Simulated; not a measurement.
```yaml
crystal:
  lattice:
    - [4.10491, 0.00000, 0.00000]
    - [0.00000, 4.10491, 0.00000]
    - [0.00000, 0.00000, 26.61045]
  atoms:
    - { symbol: La, position: [0.50000, 0.50000, 0.28184] }
    - { symbol: S, position: [0.00000, 0.00000, 0.28184] }
    - { symbol: La, position: [0.00000, 0.00000, 0.39092] }
    - { symbol: S, position: [0.50000, 0.50000, 0.39092] }
    - { symbol: La, position: [0.50000, 0.50000, 0.50000] }
    - { symbol: S, position: [0.00000, 0.00000, 0.50000] }
    - { symbol: La, position: [0.00000, 0.00000, 0.60908] }
    - { symbol: S, position: [0.50000, 0.50000, 0.60908] }
    - { symbol: La, position: [0.50000, 0.50000, 0.71816] }
    - { symbol: S, position: [0.00000, 0.00000, 0.71816] }
```

Not relaxed (largest force component 1.1 eV/Å); computed without spin polarisation.

Method: DFT PBEsol, scalar-relativistic, plane waves, PAW.

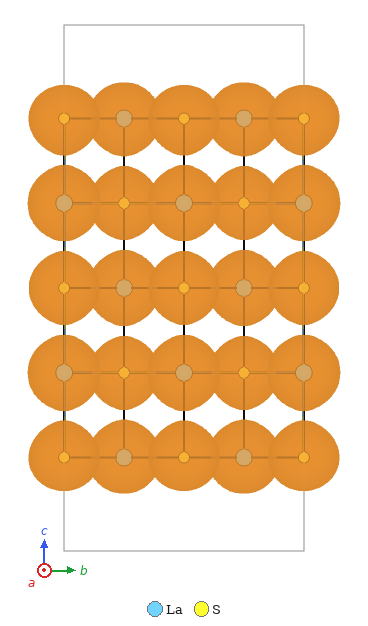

LaS (slab). Isosurface of the valence electron density at 0.3 e/Å³ (orange), seen along the a axis. Sticks mark near contacts.

In a PAW calculation such maps are meaningful between the atoms, not at the nuclei.

Q: Which contacts does the surface bridge?

A: At this value the density breaks into separate islands; it holds about 75 % of the electrons treated as valence (semicore included). It bridges none of the near contacts. It is pinched off along the shortest La–S (2.90 Å) contacts. On the grid the lowest density along these lines, outside the cores, is 0.26 e/Å³ (La–S, 2.90 Å).

Q: Metal or insulator at this level of theory?

A: It has no gap at the Fermi level at this level of theory.

Time and hardware: the PBEsol single point behind this (10 atoms in its input) took 73 s on one thread of Arm Neoverse V1, with a peak memory of 0.65 GiB. Command: `dft run input.yaml --threads 1 --pin off --max-ram 2560MiB --backend cpu --events-out ev --progress --plain --runs-dir out`. The host was shared, so the time is rough. The program was a development build.
